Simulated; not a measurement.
# Ge2Mo (I4/mmm): phonons with LDA

Aim: the phonons of Ge2Mo with LDA.

All numbers are computed with an electronic-structure code; they aren't measurements. Logs are shortened: lines on timing, memory, paths and dates and some standing lists are left out, and cuts for length are marked.

## 1. The structure

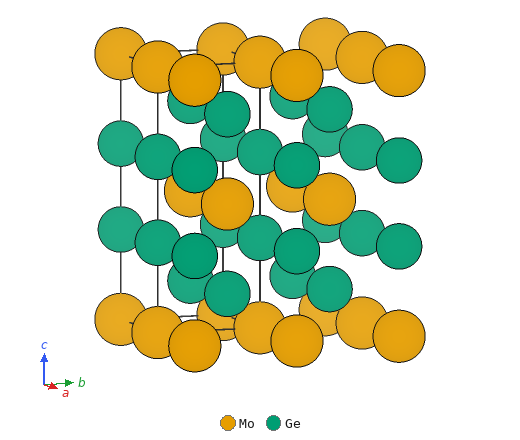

The structure, seen slightly off an axis (molybdenum amber, germanium teal).

The cell comes from a database or a generator and needn't be the stable form of this composition.

## 2. Phonons, LDA

The input, input.yaml:

```yaml
crystal:
  lattice:
    - [-1.6600964644, 1.6600964644, 4.0931896642]
    - [1.6600964644, -1.6600964644, 4.0931896642]
    - [1.6600964644, 1.6600964644, -4.0931896642]
  atoms:
    - { symbol: Mo, position: [0.0, 0.0, 0.0] }
    - { symbol: Ge, position: [0.33832571, 0.33832571, 0.0] }
    - { symbol: Ge, position: [0.66167429, 0.66167429, 0.0] }
hamiltonian:
  xc: lda
  pseudopotentials: { kind: paw }
kpoints:
  mp_grid: { grid: [8, 8, 8] }
scf:
  occupations: { method: fermi_dirac, width: 0.05 }
phonons:
  method: dfpt
```

Potentials or basis: built-in PAW.

The run is started by

```
dft run input.yaml --threads 2 --pin off --max-ram 5632MiB --backend cpu --events-out ev --progress --plain --runs-dir out
```

Standard output:

```text
Warning: RAYON_NUM_THREADS=2 ignored (pool sized by the plan → 2); use --threads N
zone centre: on kpoints.mp_grid the ground state, and the responses unless they are solved on pairs of k-points, stand on 95 of the mesh's 512 k-points, reduced under 4 symmetry operations, with k and −k counted as one. Each operation leaves every solved displacement unchanged or reverses it
Engine: dft, aarch64-unknown-linux-gnu
Pseudopotentials: kind: paw
Pseudopotential: Mo, paw, valence charge 14, recommended cutoff 420 eV (normal), Mo.paw
Pseudopotential: Ge, paw, valence charge 14, recommended cutoff 420 eV (normal), Ge.paw
Functional definition: SPW92
  exchange = slater_x
  correlation = pw_c
Crystal: 3 atoms, lattice volume = 45.122 Å³
Basis set: ecut = 420 eV, 897 PW (Γ), exchange–correlation on 64×64×64 points (8 copies of the dense FFT grid, shifted against one another)
Bands: 26, of which v1, the nominal top of the filled ones, is band 21 counted from 1 (20 counted from 0)
Symmetry: 16 space group operations
k-points: 95 of 512 (irreducible under 4 space group operations, time reversal used)
Non-local potential: Mo, projectors of the file, l = 0: 3, l = 1: 2, l = 2: 2, l = 3: 1
Non-local potential: Ge, projectors of the file, l = 0: 2, l = 1: 2, l = 2: 3, l = 3: 1
PAW form: soft (Blöchl's): semilocal exchange-correlation on the pseudo side does not see the compensation charge
PAW frozen core: Mo, regenerated for the run's functional, and the local potential with it (the file was generated under x = pbe(κ = 0.804, μ = 0.2195149727645171), c = pbe(β = 0.06672455060314922))
PAW frozen core: Ge, regenerated for the run's functional, and the local potential with it (the file was generated under x = pbe(κ = 0.804, μ = 0.2195149727645171), c = pbe(β = 0.06672455060314922))
PAW one-centre angular grid: Mo, 590 points (default); XC on 64 Gauss nodes
PAW one-centre angular grid: Ge, 590 points (default); XC on 64 Gauss nodes
Initial density: superposition of atomic densities (neutral atoms: chi_scale 0, normalization atom), corrected by the library's trained network
Initial wavefunctions: pseudopotential atomic-orbital guess
Functional: x = slater, c = lda
SCF iter   1: F=—  HF=-13274.984308 eV  |F-HF|=—  |Δ(HF+E_count)|=         —  Δρ=7.35e-3  dr2=1.81e-2  ethr=1.77e-3  ⟨swp⟩=5.8  Hψ=10144  notcnv=0
preconditioner: auto → Kerker (q_TF=auto, 2.696 Å⁻¹)  [metal: Δε(μ)=0.020 eV  Ē_g=22.455 eV  σ=0.050 eV  W_gap=0.10  n_scr=14 (ndim 8)  ℏωp=35.0 eV  f_vac=0.000  D(μ)=0.70/eV (n_scr^D=2)]
SCF iter   2: F=—  HF=-13274.981093 eV  |F-HF|=—  |Δ(HF+E_count)|=   3.22e-3  Δρ=3.50e-3  dr2=3.27e-3  ethr=4.32e-5  ⟨swp⟩=2.6  Hψ=4838  notcnv=0
SCF iter   3: F=—  HF=-13274.980402 eV  |F-HF|=—  |Δ(HF+E_count)|=   6.91e-4  Δρ=1.35e-3  dr2=5.70e-4  ethr=7.79e-6  ⟨swp⟩=1.2  Hψ=2457  notcnv=0
SCF iter   4: F=—  HF=-13274.980223 eV  |F-HF|=—  |Δ(HF+E_count)|=   1.79e-4  Δρ=3.22e-4  dr2=5.38e-5  ethr=1.36e-6  ⟨swp⟩=2.0  Hψ=3953  notcnv=0
SCF iter   5: F=—  HF=-13274.980198 eV  |F-HF|=—  |Δ(HF+E_count)|=   2.49e-5  Δρ=1.29e-4  dr2=5.65e-6  ethr=1.28e-7  ⟨swp⟩=2.0  Hψ=4039  notcnv=0
SCF iter   6: F=—  HF=-13274.980195 eV  |F-HF|=—  |Δ(HF+E_count)|=   3.17e-6  Δρ=2.05e-5  dr2=2.31e-7  ethr=1.35e-8  ⟨swp⟩=2.1  Hψ=3820  notcnv=0
SCF iter   7: F=—  HF=-13274.980197 eV  |F-HF|=—  |Δ(HF+E_count)|=   2.09e-6  Δρ=5.63e-6  dr2=2.80e-8  ethr=5.50e-10  ⟨swp⟩=2.7  Hψ=4123  notcnv=0
SCF iter   8: F=—  HF=-13274.980197 eV  |F-HF|=—  |Δ(HF+E_count)|=   5.51e-9  Δρ=1.06e-6  dr2=6.60e-10  ethr=6.66e-11  ⟨swp⟩=2.0  Hψ=3002  notcnv=0
SCF iter   9: F=—  HF=-13274.980197 eV  |F-HF|=—  |Δ(HF+E_count)|=  2.38e-10  Δρ=1.73e-7  dr2=1.83e-11  ethr=1.57e-12  ⟨swp⟩=2.0  Hψ=4339  notcnv=0
SCF iter  10: F=-13274.980197 eV  HF=-13274.980197 eV  |F-HF|=0.00e0  |Δ(HF+E_count)|=  3.64e-12  Δρ=4.09e-8  dr2=9.05e-13  ethr=1.00e-12  ⟨swp⟩=6.1  Hψ=9768  notcnv=0
SCF 1 converged in 10 iterations: F = -13274.980197 eV  dr2 = 9.05e-13
DFPT response loops at Γ: preconditioner auto → Kerker (q_TF=auto, 2.696 Å⁻¹) (partly filled bands, converged f_vac=0.000); β = 1.00, the filter's whole step (`scf.mixing.beta` (0.50) is not read by the response loops under this deck's `scf.mixing.preconditioner`; to damp them name `kerker` or `kerker_dos`, under which they read `scf.mixing.beta`, and type it under 1.00, their step now; both keys bind the ground state too); Broyden in place of MSR1
SCF converged after 10 iterations
Free energy (F): -13274.980197 eV
Harris-Foulkes:  -13274.980197 eV  (|F-HF|=0.00e0)
Internal energy: -13274.974730 eV  (E = F + TS)
E sigma→0 (E₀):  -13274.977464 eV
Entropy (-TS):   -0.005467 eV (-1.822 meV/atom)
Fermi energy:    16.660763 eV
--- Per-component energies (eV) ---
  E_band       = -188.379341
  E_kinetic    = 670.025136
  E_local      = -4672.333379  (includes V_loc(G=0)·N_el)
  E_nonlocal   = 992.217380
  E_hartree    = 1983.406277
  E_xc         = -335.750747
  E_vxc        = -362.791856  (∫ρ·V_xc dr)
  E_paw        = -6972.804833  (= ΣΔE_a)
  E_vpaw       = -782.309799  (= ΣTr[D̂ρ^β])
  E_aug_tail   = 0.000619  (compensation charges beyond the density's cutoff)
  E_ewald      = -4944.024653
  E_core_change = 4.289469  (= ΣΔE_core)
  E_smearing   = -0.005467  (= −TS)
  E_closure    = -0.000000  (closes the sum)
  Σ components = -13274.980197   (vs F -13274.980197, Δ=0.00e0)
--- Band table (eV; the first three rows and the last of 95) ---
  k-point 0: bands = ["-44.0022", "-18.1782", "-18.1275", "-18.1275", "-8.0393", "-8.0361", "-8.0228", "-7.9933", "-7.9933", "-7.9584", "-7.9529", "-7.9529", "-7.9500", "-7.9059", "3.1786", "10.8164", "11.9825", "14.0969", "14.3923", "14.3923", "17.1122", "19.4676", "20.2809", "20.3110", "20.3110", "21.5800"]
  k-point 1: bands = ["-43.9990", "-18.1730", "-18.1519", "-18.1494", "-8.0476", "-8.0269", "-8.0242", "-7.9997", "-7.9911", "-7.9623", "-7.9588", "-7.9496", "-7.9376", "-7.9011", "3.6238", "11.1880", "11.3304", "13.6017", "14.1991", "15.3917", "15.7721", "18.1717", "19.7052", "20.3743", "20.6942", "20.6958"]
  k-point 2: bands = ["-43.9912", "-18.2068", "-18.2018", "-18.1612", "-8.0747", "-8.0229", "-8.0163", "-8.0056", "-7.9735", "-7.9681", "-7.9638", "-7.9369", "-7.9292", "-7.8884", "4.8547", "10.6594", "11.5643", "12.1940", "14.2325", "14.5736", "15.3470", "18.6362", "19.9302", "20.0846", "20.3069", "20.5794"]
  k-point 94: bands = ["-44.0019", "-18.1895", "-18.1275", "-18.1275", "-8.1021", "-8.0465", "-8.0386", "-8.0386", "-8.0307", "-7.9402", "-7.9143", "-7.9105", "-7.9105", "-7.8913", "4.9222", "6.3134", "13.8818", "15.1817", "16.1908", "16.1908", "16.3238", "16.3238", "17.1439", "19.5719", "20.9935", "24.0923"]
--- Phonons (Γ-DFPT): 4 representative perturbations + reference, on 95 of 512 k-points (Σ response iterations 12) ---
  k mesh reduced under 4 symmetry operations, with k and −k counted as one. Each operation leaves every solved displacement unchanged or reverses it
  ASR residual: 1.785e-4 → 0.000e0 eV/Å²; symmetrization residual: 7.693e-6 eV/Å²
  ASR residual per site (eV/Å²): 1.79e-4 1.81e-5 1.81e-5
  Γ frequencies (cm⁻¹): 0.00 0.00 0.00 177.72 177.72 180.66 180.66 193.63 258.95
  non-analytic LO–TO correction: not included (Born effective charges unavailable; polar crystals: no LO–TO splitting at Γ)
```

second_order_force_constants.tsv:

```text
# format = dft-second-order-force-constants/2
# a1_ang = -1.6600964644e0 1.6600964644e0 4.0931896642e0
[... 45 lines left out ...]
2	0	0	0	0	0	-3.3558417221353847e0	-7.1490519535654195e-31	2.3665827156630354e-30	-7.395570986446986e-32	-3.3558417221353847e0	-5.5877647453155e-31	2.9582283945787943e-30	7.559917008368029e-31	-3.983568793899863e0
2	1	0	0	0	1	-2.680551066856893e0	2.2186712959340957e-31	3.944304526105059e-31	-4.190823558986625e-31	-2.680551066856893e0	9.532069271420559e-31	-1.9721522630525295e-31	-3.6156124822629706e-31	-6.962815509474723e0
2	2	0	0	0	2	6.036392788992277e0	4.930380657631324e-31	-2.7610131682735413e-30	4.930380657631324e-31	6.036392788992277e0	-3.944304526105059e-31	-2.7610131682735413e-30	-3.9443045261050586e-31	1.0946384303374586e1
```

Run time: 57 s. Hardware: 2 threads of Arm Neoverse N1, shared host; peak memory 0.7 GiB.

Results:

```yaml
Free_energy: -13274.9802 eV
Band_gap_on_the_k_mesh: none (metal or under the smearing width)
Highest_phonon_frequency_at_Γ: 259 cm⁻¹
```

Phonon frequencies in cm⁻¹ (negative: imaginary):
```tsv
q point	frequencies
(0.000, 0.000, 0.000)	0 0 0 178 178 181 181 194 259
```

Caveat: the PAW data sets come from PBE, with cores solved anew for the run's functional, which leaves a small shift of forces and pressure.
